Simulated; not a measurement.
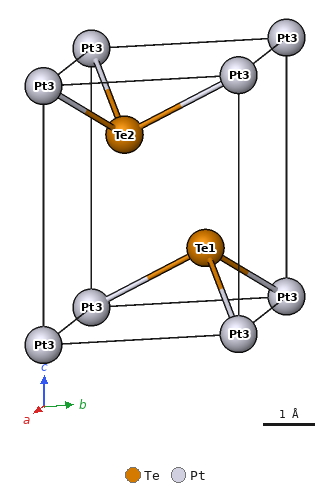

Figure 1. The input geometry (ball-and-stick view of the cell of the calculation, seen slightly off an axis; atoms are numbered from 1 in the order of the input).

## PtTe2: single-point calculation

- system: PtTe2 (P-3m1, 3 atoms in the cell)
- method: DFT PBE+D3(BJ), scalar-relativistic, plane waves, PAW, no spin polarisation

The structure derives from an entry of the Crystallography Open Database. Figures and captions count atoms from 1; the log counts them from 0 in places.

**Input**
```yaml
crystal:
  lattice:
    - [4.0179994522, 0.0, 0.0]
    - [-2.0089997261, 3.4796895981, 0.0]
    - [0.0, 0.0, 5.2119993301]
  atoms:
    - { symbol: Te, position: [0.3333333333, 0.6666666667, 0.25] }
    - { symbol: Te, position: [0.6666666667, 0.3333333333, 0.75] }
    - { symbol: Pt, position: [0.0, 0.0, 0.0] }
basis:
  ecutwfc: 420
kpoints:
  mp_grid: { grid: [6, 6, 4] }
hamiltonian:
  xc: pbe
  dispersion: d3bj
scf:
  occupations: { method: gaussian, width: 0.1 }
output:
  forces: true
  stress: true
  eigenvalues: true
```

Launch command:
```bash
dft run input.yaml --threads 2 --pin off --max-ram 5632MiB --backend cpu --events-out ev --progress --plain --runs-dir out
```

**Log**
```
Engine: dft, aarch64-unknown-linux-gnu
Pseudopotentials: kind: paw
Pseudopotential: Te, paw, valence charge 16, recommended cutoff 420 eV (normal), Te.paw
Pseudopotential: Pt, paw, valence charge 18, recommended cutoff 420 eV (normal), Pt.paw
Functional definition: PBE
  parameter kappa = 0.804
  parameter beta = 0.06672455060314922
  exchange = pbe_x(kappa = kappa, mu = beta*pi^2/3)
  correlation = pbe_c(beta = beta)
Crystal: 3 atoms, lattice volume = 72.871 Å³
Basis set: ecut = 420 eV, 1409 PW (Γ), exchange–correlation on 54×54×72 points (8 copies of the dense FFT grid, shifted against one another)
Bands: 30, of which v1, the nominal top of the filled ones, is band 25 counted from 1 (24 counted from 0)
Symmetry: 12 space group operations
Space group: P-3m1 (ITA 164), of the structure as read, at distance tolerance 4.2e-5 Å
k-points: 24 of 144
Non-local potential: Te, projectors of the file, l = 0: 2, l = 1: 2, l = 2: 2, l = 3: 2
Non-local potential: Pt, projectors of the file, l = 0: 3, l = 1: 2, l = 2: 2, l = 3: 1
PAW form: soft (Blöchl's): semilocal exchange-correlation on the pseudo side does not see the compensation charge
PAW one-centre angular grid: Te, 590 points (default); XC on 64 Gauss nodes
PAW one-centre angular grid: Pt, 590 points (default); XC on 64 Gauss nodes
Initial density: superposition of atomic densities (neutral atoms: chi_scale 0, normalization atom), corrected by the library's trained network
Initial wavefunctions: pseudopotential atomic-orbital guess
Functional: x = pbe(κ = 0.804, μ = 0.2195149727645171), c = pbe(β = 0.06672455060314922)
SCF iter   1: F=—  HF=-26485.657214 eV  |F-HF|=—  |Δ(HF+E_count)|=         —  Δρ=2.74e-3  dr2=5.28e-3  ethr=1.77e-3  ⟨swp⟩=6.3  Hψ=3114  notcnv=0
preconditioner: auto → LDOS  [metal: Δε(μ)=0.071 eV  Ē_g=9.166 eV  σ=0.100 eV  W_gap=0.38  n_scr=22 (ndim 8)  ℏωp=20.4 eV  f_vac=0.016  D(μ)=0.72/eV (n_scr^D=2)  β→1.0]
SCF iter   2: F=—  HF=-26485.658936 eV  |F-HF|=—  |Δ(HF+E_count)|=   1.72e-3  Δρ=2.65e-3  dr2=7.10e-3  ethr=1.06e-5  ⟨swp⟩=2.0  Hψ=1520  notcnv=0  defer=1
SCF iter   3: F=—  HF=-26485.657134 eV  |F-HF|=—  |Δ(HF+E_count)|=   1.80e-3  Δρ=3.79e-4  dr2=1.16e-4  ethr=1.06e-5  ⟨swp⟩=2.0  Hψ=1278  notcnv=0  defer=1
SCF iter   4: F=—  HF=-26485.657108 eV  |F-HF|=—  |Δ(HF+E_count)|=   2.56e-5  Δρ=8.34e-5  dr2=9.06e-6  ethr=2.33e-7  ⟨swp⟩=2.0  Hψ=1273  notcnv=0  defer=1
SCF iter   5: F=—  HF=-26485.657089 eV  |F-HF|=—  |Δ(HF+E_count)|=   1.92e-5  Δρ=2.35e-5  dr2=7.24e-7  ethr=1.81e-8  ⟨swp⟩=2.0  Hψ=1208  notcnv=0  defer=1
SCF iter   6: F=-26485.657089 eV  HF=-26485.657089 eV  |F-HF|=4.07e-9  |Δ(HF+E_count)|=   9.33e-8  Δρ=4.46e-6  dr2=1.61e-8  ethr=2.00e-10  ⟨swp⟩=8.3  Hψ=3221  notcnv=0
SCF 1 converged in 6 iterations: F = -26485.657089 eV  dr2 = 1.61e-8
  greatest PAW one-centre occupation: 1.000 electrons in one spin orbital (limit 2), on the Pt atom at site 2 (counted from 0), in its partial waves of l = 0
SCF converged after 6 iterations
Free energy (F): -26485.657089 eV
Harris-Foulkes:  -26485.657089 eV  (|F-HF|=4.07e-9)
Internal energy: -26485.653461 eV  (E = F + TS)
E sigma→0 (E₀):  -26485.655275 eV
Entropy (-TS):   -0.003628 eV (-1.209 meV/atom)
Fermi energy:    14.041692 eV
--- Per-component energies (eV) ---
  E_band       = -694.092359
  E_kinetic    = 1003.782116
  E_local      = -4556.927355  (includes V_loc(G=0)·N_el)
  E_nonlocal   = -421.489859
  E_hartree    = 2422.396303
  E_xc         = -512.876453
  E_vxc        = -514.562659  (∫ρ·V_xc dr)
  E_paw        = -18779.436116  (= ΣΔE_a)
  E_vpaw       = -1049.693685  (= ΣTr[D̂ρ^β])
  E_aug_tail   = -0.000136  (compensation charges beyond the density's cutoff)
  E_ewald      = -5639.418674
  E_disp       = -1.683288  (pairwise vdW)
  E_smearing   = -0.003628  (= −TS)
  E_closure    = -0.000000  (closes the sum)
  Σ components = -26485.657089   (vs F -26485.657089, Δ=0.00e0)
--- Forces (eV/Å), atoms counted from 1 ---
  atom   1  Te    -0.00000000     0.00000000     0.99293867
  atom   2  Te     0.00000000    -0.00000000    -0.99293867
  atom   3  Pt    -0.00000000     0.00000000     0.00000000
  max |Σ_I F_I| component: 1.45e-19 eV/Å
--- Stress (GPa, compression-positive) ---
        4.489907      -0.000000      -0.000000
       -0.000000       4.489907       0.000000
       -0.000000       0.000000       3.265880
  P = ⅓ Tr σ = 4.0819 GPa (40.819 kbar)
--- Band table (eV; the first three rows and the last of 24) ---
  k-point 0: bands = ["-85.3377", "-39.6216", "-39.6216", "-39.4936", "-23.6297", "-23.6297", "-23.6153", "-23.6150", "-23.6150", "-23.6142", "-23.6142", "-23.6116", "-23.6033", "-23.6033", "-0.2626", "3.2590", "7.1242", "7.9282", "7.9282", "9.9909", "9.9909", "11.2549", "13.4175", "13.4175", "15.1581", "15.1581", "15.3517", "16.7237", "18.3517", "19.8659"]
  k-point 1: bands = ["-85.3377", "-39.6216", "-39.6216", "-39.4936", "-23.6274", "-23.6274", "-23.6170", "-23.6170", "-23.6148", "-23.6142", "-23.6142", "-23.6121", "-23.6037", "-23.6037", "-0.0020", "2.4640", "7.9658", "7.9658", "8.1489", "9.9735", "9.9735", "11.3519", "13.0934", "13.0934", "14.0809", "15.6924", "15.6924", "17.1764", "19.1751", "19.4907"]
  k-point 2: bands = ["-85.3377", "-39.6216", "-39.6216", "-39.4936", "-23.6234", "-23.6234", "-23.6201", "-23.6201", "-23.6149", "-23.6149", "-23.6137", "-23.6131", "-23.6038", "-23.6038", "0.4396", "1.6334", "8.0045", "8.0045", "9.2105", "9.9581", "9.9581", "11.7031", "12.6129", "12.8396", "12.8396", "16.2602", "16.2602", "18.0484", "18.9982", "18.9982"]
  k-point 23: bands = ["-85.3376", "-39.6240", "-39.6240", "-39.4933", "-23.6230", "-23.6230", "-23.6199", "-23.6198", "-23.6133", "-23.6132", "-23.6132", "-23.6070", "-23.6049", "-23.6049", "2.1332", "2.1332", "7.7216", "7.7216", "7.7355", "9.7610", "9.7610", "9.9208", "10.2751", "11.1815", "11.1815", "16.4246", "16.4246", "19.8136", "20.7488", "20.7488"]
```

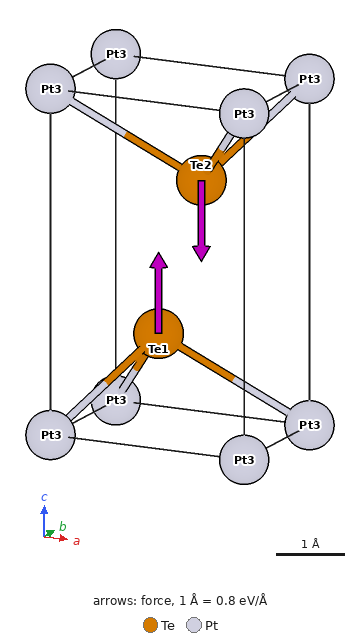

Figure 2. Forces on the atoms as pink arrows (ball-and-stick view of the cell of the calculation, seen slightly off an axis; atoms are numbered from 1 in the order of the input). The largest act on Te1, Te2 (0.99 eV/Å). The geometry is not a stationary point of this energy.

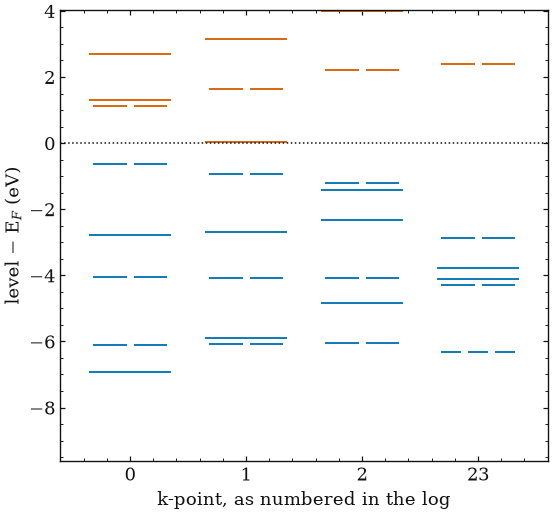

Figure 3. Kohn–Sham levels near the Fermi level (dotted) at the few k-points that the log prints; levels within 0.02 eV of each other stand side by side. The system is metallic on the full mesh.

**Key numbers**

```json
{"quantity": "outcome", "value": "converged"}
{"quantity": "space group (tolerance 0.01 Å)", "value": "P-3m1 (164)"}
{"quantity": "electrons treated", "value": "50"}
{"quantity": "free energy", "value": "−26485.6571 eV"}
{"quantity": "Fermi energy", "value": "14.042 eV"}
{"quantity": "gap on the k-point mesh", "value": "none (metallic)"}
{"quantity": "pressure", "value": "4.08 GPa"}
{"quantity": "largest force (length of the vector)", "value": "0.993 eV/Å"}
{"quantity": "hardware", "value": "2 threads of Arm Neoverse V1, 24 GiB of memory available, shared host"}
{"quantity": "wall time", "value": "2 s (CPU time 3.8 s)"}
{"quantity": "peak memory", "value": "0.36 GiB"}
```

**Remarks**

Spin–orbit coupling is left out, which matters for Pt.
